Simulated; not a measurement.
# AlNi3: what the electrons do

Space group Pm-3m; spin-polarised. Net moment 0.9 μB in the 4-atom cell of the calculation; not all magnetic orders were tried. r2SCAN tends to overestimate the moments of metals. The cell comes from a database of computed structures, not from a measurement.

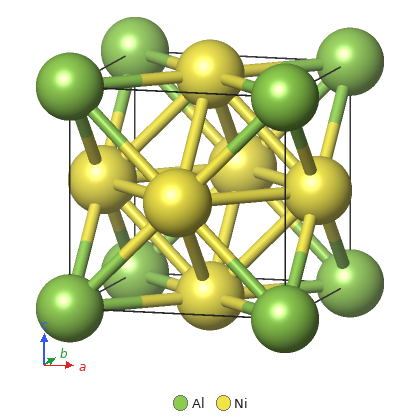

The conventional cell.

The calculation's input:

```
crystal:
  lattice:
    - [3.5230547267, 0.0, 0.0]
    - [0.0, 3.5230547267, 0.0]
    - [0.0, 0.0, 3.5230547267]
  atoms:
    - { symbol: Al, position: [0.0, 0.0, 0.0] }
    - { symbol: Ni, position: [0.0, 0.5, 0.5], spin: 2.0 }
    - { symbol: Ni, position: [0.5, 0.0, 0.5], spin: 2.0 }
    - { symbol: Ni, position: [0.5, 0.5, 0.0], spin: 2.0 }
magnetization:
  spin_polarized: true
basis:
  ecutwfc: 500
  fft_grid_basis: typed
kpoints:
  mp_grid: { grid: [10, 10, 10] }
hamiltonian:
  xc: r2scan
  pseudopotentials: { kind: paw }
scf:
  occupations: { method: gaussian, width: 0.05 }
output:
  forces: true
  stress: true
  eigenvalues: true
  bader: true
  write_density: true
  volumetric_format: npy
  populations: true
  elf: true
```

Launched as:

```sh
dft run input.yaml --threads 2 --pin off --max-ram 4096MiB --backend cpu --events-out ev --progress --plain --runs-dir out
```

The picture shows the conventional cell (a = 3.52 Å, b = 3.52 Å, c = 3.52 Å, α = 90.00°, β = 90.00°, γ = 90.00°).

These are results of DFT r2SCAN, scalar-relativistic, plane waves, PAW, not measurements.

Core electrons are frozen (PAW), so the maps are meaningful between the atoms, not at the nuclei.

### 1. Bonding charge

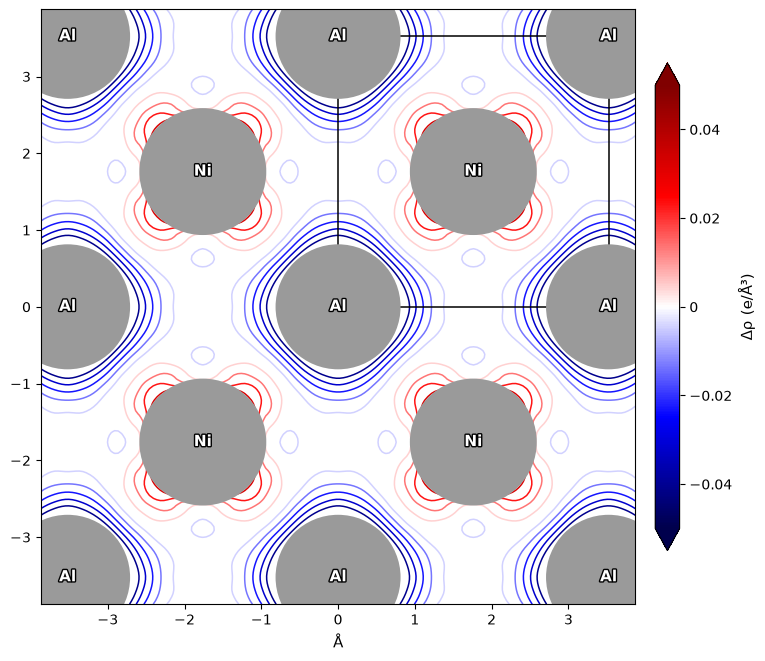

*Deformation density (self-consistent density less superposed neutral spherical atoms): a map on the (001) plane of the conventional cell, with grey discs over the atomic cores. Cores are masked to 0.8 Å (Al) and 0.8 Å (Ni).*

Q: Read the map: where is density gained and where lost?

A: Al–Ni (2.49 Å): Δρ is about zero at the midpoint.
Ni–Ni (2.49 Å): Δρ is +0.013 e/Å³ at the midpoint (this contact isn't in the plane drawn).
Over the whole cell, outside the masked cores, the largest gain lies at the edge of the masked core of Ni, and the largest loss lies at the edge of the masked core of Al.
In all about 0.12 e an atom is rearranged against the free atoms.
Bader charges: Al +2.06 and Ni −0.69 e. Among metals such charges hang on how the charge between the atoms is shared out.

### 2. Moving an atom

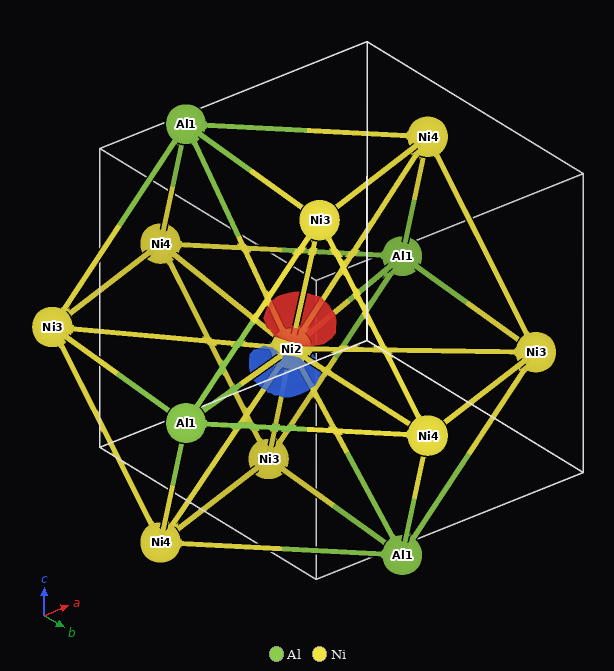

AlNi3: one atom of the 4-atom cell (and its periodic copies) was moved a little. Density after less density before, blue at +4 and red at −4 e/Å³, seen at an oblique angle; cell a = 3.52 Å, b = 3.52 Å, c = 3.52 Å, α = 90.00°, β = 90.00°, γ = 90.00°. The lobes lie largely inside the PAW sphere, where the density is a smoothed one.

Q: Find the displaced atom and its direction.

A: Ni2 moved towards the blue lobe, downwards in the picture. In the run the shift was 0.10 Å along [−2 1 −2] in the axes of the cell drawn.

Q: What restoring force does the calculation give for this move?

A: The force on it changes by 1.02 eV/Å along the move, against it: a stiffness of about 10 eV/Å² for this sublattice shift.

### 3. Change of volume

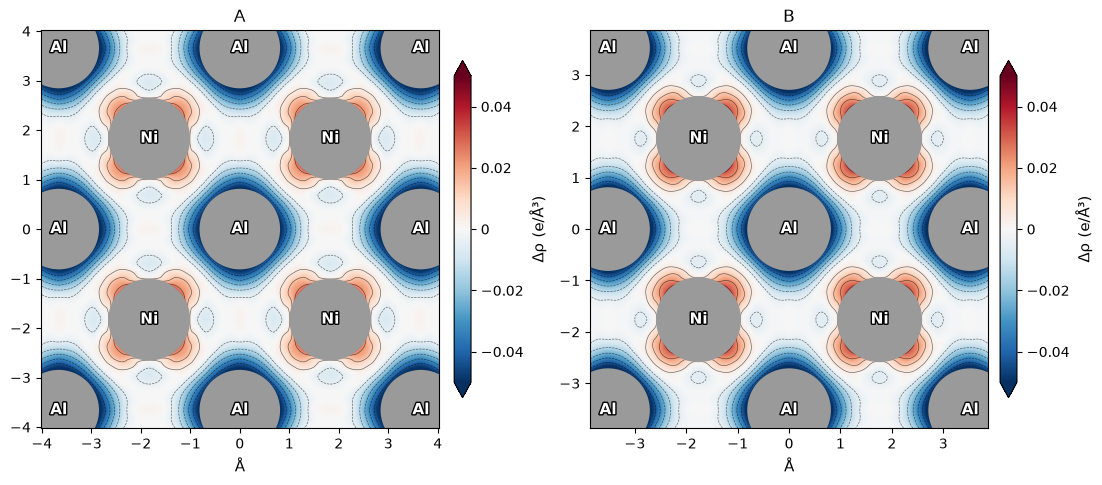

AlNi3: deformation density on the (001) plane of the conventional cell at two volumes, with the same fractional coordinates and one colour scale. Grey discs cover the cores.

Q: Which panel is the larger cell, by how much, and what changes?

A: A is the larger cell: A has 112 % of the volume of B.
- From B to A, Al–Ni goes from 2.49 to 2.59 Å, and Δρ at its midpoint stays at about zero.
- The pressure is 1 GPa in B and −17 GPa in A.
- The rearranged charge is 0.12 e an atom in B and 0.12 e in A.
- The net moment is 0.91 μB a cell in B and 0.99 μB in A.

### 4. Putting it together

The two pressures give a mean stiffness −ΔP/Δln V of about 158 GPa over this range, with the atoms held at their fractional positions.

Run times: 14 s (base cell), 120 s (moved atom) and 12 s (scaled cell), on 2 threads of AMD EPYC 9R45 96-Core Processor (Zen 5) (shared host).
